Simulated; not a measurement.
System: Si₃N₄, space group I-43d (No. 220).

Structure:
```
CELL_PARAMETERS angstrom
-3.22120 3.22120 3.22120
3.22120 -3.22120 3.22120
3.22120 3.22120 -3.22120
ATOMIC_POSITIONS crystal
Si 0.25000 0.12500 0.87500
Si 0.87500 0.25000 0.12500
Si 0.75000 0.37500 0.62500
Si 0.62500 0.75000 0.37500
Si 0.12500 0.87500 0.25000
Si 0.37500 0.62500 0.75000
N 0.56244 0.56244 0.56244
N 0.43756 0.50000 0.00000
N 0.50000 0.00000 0.93756
N 0.00000 0.43756 0.50000
N 0.93756 0.50000 0.00000
N 0.06244 0.06244 0.06244
N 0.00000 0.93756 0.50000
N 0.50000 0.00000 0.43756
```

How it was computed, with an electronic-structure code: third-order Birch-Murnaghan fit to density functional energies at scaled volumes of the given relaxed cell, shape and atoms relaxed at each volume (as far as symmetry leaves them free); energies count from the fitted minimum; plane waves with PAW datasets, Γ-centred k mesh. Level: r2SCAN, no spin polarisation.

```csv
setting,value
wave cutoff,500 eV
k mesh,6×6×6
occupations,Gaussian
smearing width,0.02 eV
```

Describe the result: the energy above the minimum and pressure against volume. The volume takes the values 8.404, 8.690, 8.977, 9.263, 9.550, 9.836, 10.123, 10.505 Å³/atom.

A third-order Birch–Murnaghan fit gives V0 = 9.55 Å³/atom, B0 = 273 GPa and B′ = 3.5. The energy above the minimum is 142.1 meV/atom at volume 8.404 Å³/atom and 70.0 meV/atom at 10.505 Å³/atom; the lowest computed point is at volume 9.550 Å³/atom (−0.1 meV/atom), and no other minimum shows. The pressure falls from 43.31 GPa at volume 8.404 Å³/atom to −21.84 GPa at 10.505 Å³/atom, and changes sign near 9.55 Å³/atom.

```json
{"volume (Å³/atom)": "8.404", "energy above the minimum (meV/atom)": "142.1", "pressure (GPa)": "43.31"}
{"volume (Å³/atom)": "8.690", "energy above the minimum (meV/atom)": "76.4", "pressure (GPa)": "30.42"}
{"volume (Å³/atom)": "8.977", "energy above the minimum (meV/atom)": "32.4", "pressure (GPa)": "18.96"}
{"volume (Å³/atom)": "9.263", "energy above the minimum (meV/atom)": "7.7", "pressure (GPa)": "8.87"}
{"volume (Å³/atom)": "9.550", "energy above the minimum (meV/atom)": "-0.1", "pressure (GPa)": "0.04"}
{"volume (Å³/atom)": "9.836", "energy above the minimum (meV/atom)": "6.9", "pressure (GPa)": "-7.64"}
{"volume (Å³/atom)": "10.123", "energy above the minimum (meV/atom)": "26.7", "pressure (GPa)": "-14.31"}
{"volume (Å³/atom)": "10.505", "energy above the minimum (meV/atom)": "70.0", "pressure (GPa)": "-21.84"}
```

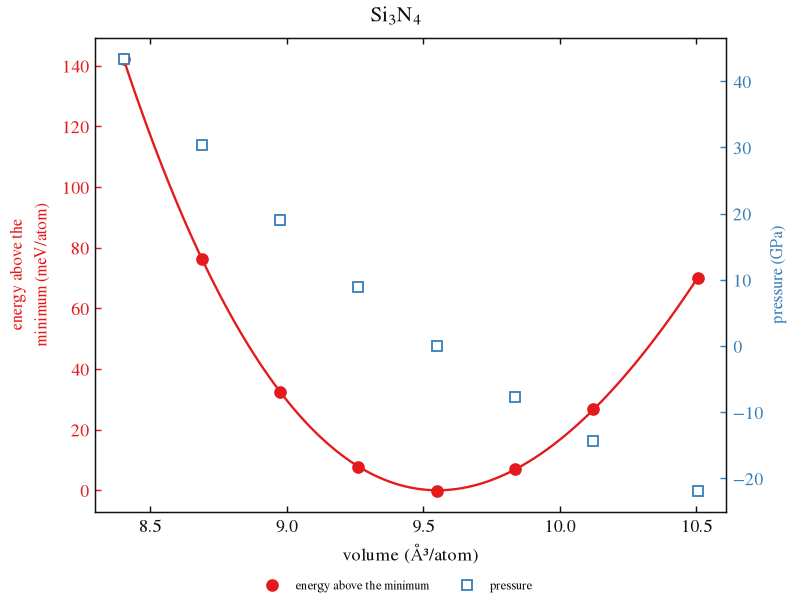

Wall times with 14 atoms in the input, where recorded: r2SCAN relaxation (7 runs), 29 to 38 s each; r2SCAN cell relaxation, 40 s. They ran on 4 threads of Intel Xeon at 2.5 GHz (Skylake/Cascade Lake). Launch command: `dft run input.yaml --threads 4 --pin off --max-ram 10240MiB --backend cpu --events-out ev --progress --plain --runs-dir out`. Each time covers all that its run computed. The hosts were shared, and the program was a development build.
